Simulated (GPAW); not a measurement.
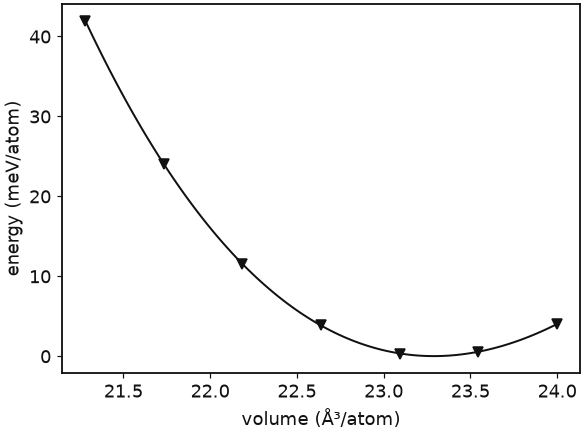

Plotted: energy against volume.

Calculation (GPAW 26.7.0): PAW DFT in plane waves, on a grid or in atomic orbitals, no spin polarisation; energies at scaled volumes of the given cell, shape and fractions fixed, counted from the fit's minimum, third-order Birch-Murnaghan fit. Level: vdW-DF-cx.

Q: For which of these solids was it computed?
A. Ge, Fd-3m (No. 227)
B. Ag, Fm-3m (No. 225)
C. SiC, P6_3mc (No. 186)

A: A, Ge: energy from 0.32 meV/atom to 41.96 meV/atom, V0 23.29 Å³/atom, B0 63.5 GPa. The others give: Ag, energy from 0.25 meV/atom to 35.75 meV/atom, V0 17.27 Å³/atom, B0 106 GPa; SiC, energy from 0.00 meV/atom to 49.58 meV/atom, V0 10.54 Å³/atom, B0 217 GPa.

For SiC, limits of the calculation: shape and atomic fractions are frozen while scaling, which makes layered, chain and framework solids too stiff.

Time and hardware: 3 timed runs behind this (vdW-DF-cx equation of state) took 50 to 73 s of wall time each, on one thread of various AMD EPYC, Arm Neoverse and Intel Xeon processors. The hosts were shared with other jobs.
